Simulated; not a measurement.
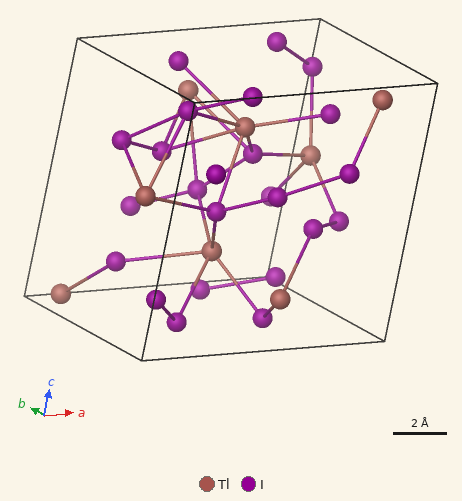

Starting frame of a dynamics run of a 32-atom cell of TlI3. It starts from the last geometry of an earlier run, with fresh velocities. The picture is a ball-and-stick view of the reduced simulation cell, seen slightly off an axis. Bonds to atoms that aren't drawn are left out. Lengths and directions refer to the drawn axes.

Method: DFT PBE, scalar-relativistic, plane waves, PAW.

Input file:
```yaml
crystal:
  lattice:
    - [-10.754613, -6.604237, 0.0]
    - [10.754613, -6.604237, 0.0]
    - [0.0, 0.0, 9.961426]
  atoms:
    - { symbol: Tl, position: [0.25990489, 0.56672618, 0.01452205] }
    - { symbol: Tl, position: [0.78013292, 0.52333038, 0.95473744] }
    - { symbol: Tl, position: [0.04496203, 0.1806673, 0.54994871] }
    - { symbol: Tl, position: [0.96514472, 0.76542415, 0.48773624] }
    - { symbol: I, position: [0.31480408, 0.46697975, 0.35449911] }
    - { symbol: I, position: [0.67857698, 0.5776923, 0.65608898] }
    - { symbol: I, position: [0.93978696, 0.32831416, 0.91059919] }
    - { symbol: I, position: [0.02883131, 0.6977281, 0.16499358] }
    - { symbol: I, position: [0.18810881, 0.54155169, 0.52943913] }
    - { symbol: I, position: [0.77753891, 0.42547662, 0.50853753] }
    - { symbol: I, position: [0.10117165, 0.20187629, 0.06116798] }
    - { symbol: I, position: [0.94751668, 0.82377701, 0.97791093] }
    - { symbol: I, position: [0.0724398, 0.6452453, 0.74705829] }
    - { symbol: I, position: [0.90345196, 0.34541425, 0.31169624] }
    - { symbol: I, position: [0.68597323, 0.61472239, 0.2766651] }
    - { symbol: I, position: [0.30454535, 0.37186686, 0.76920316] }
    - { symbol: Tl, position: [0.75886447, 0.06298039, 0.01718785] }
    - { symbol: Tl, position: [0.24063585, 0.87641253, 0.91376014] }
    - { symbol: Tl, position: [0.53730902, 0.72659526, 0.52351524] }
    - { symbol: Tl, position: [0.45843933, 0.27162205, 0.44767511] }
    - { symbol: I, position: [0.77619075, 0.93827104, 0.31881262] }
    - { symbol: I, position: [0.23330884, 0.05674813, 0.59517622] }
    - { symbol: I, position: [0.482267, 0.76700693, 0.83941358] }
    - { symbol: I, position: [0.58933878, 0.22256258, 0.12687444] }
    - { symbol: I, position: [0.67425795, 0.06034767, 0.5506112] }
    - { symbol: I, position: [0.31286836, 0.90852605, 0.40690703] }
    - { symbol: I, position: [0.59396775, 0.69758491, 0.04942138] }
    - { symbol: I, position: [0.47352798, 0.34401541, 0.96286502] }
    - { symbol: I, position: [0.56831832, 0.11739854, 0.79700839] }
    - { symbol: I, position: [0.45268891, 0.8330013, 0.22440755] }
    - { symbol: I, position: [0.19657841, 0.07864465, 0.218723] }
    - { symbol: I, position: [0.87876353, 0.95283713, 0.77017694] }
basis:
  ecutwfc: 420.0
kpoints:
  mp_grid: { grid: [1, 1, 1] }
hamiltonian:
  xc: pbe
scf:
  occupations: { method: fermi_dirac, width: 0.002 }
  lower_state_search: "off"
  max_iter: 75
md:
  timestep: 3
  n_steps: 200
  ensemble: nvt_langevin
  temperature: 910.0
  initial_velocities: maxwell_boltzmann
  seed: 200461
  friction: 0.005
```

Command:
```bash
dft run input.yaml --threads 4 --pin off --max-ram 10240MiB --backend cpu --events-out ev --progress --plain --runs-dir out
```

Predict how the run goes.

Answer. The mean temperature in the second half is 968 K (standard deviation 111 K). The potential energy in the second half lies on average 33.2 meV per atom above the first frame. Root-mean-square distances from the starting positions over the second half, with the common drift of all atoms taken out: Tl 0.86 Å, I 0.72 Å. Against the typical shortest distance between atoms in the first frame, about 3.0 Å these are large excursions, but over 600 fs one can't yet tell strong vibration from the start of diffusion. Bond changes: one I–I bond forms at about 480 fs.

Along the run (each row but the first and the last is the mean over the interval that it begins):

```
time (fs)  potential energy (meV/atom)  T (K)
      0.0                          0.0    882
     99.0                         16.5    799
    198.0                         31.1    995
    297.0                         47.9    898
    396.0                         22.6   1077
    495.0                         30.6    926
    594.0                         21.9   1008
```

The paths of the atoms:

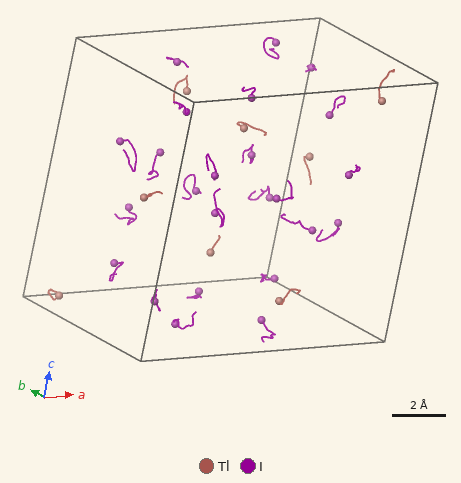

Cost: 15 min on 4 threads of AMD EPYC 9R14 (Zen 4), with other jobs on the host, peak memory 1.8 GiB.
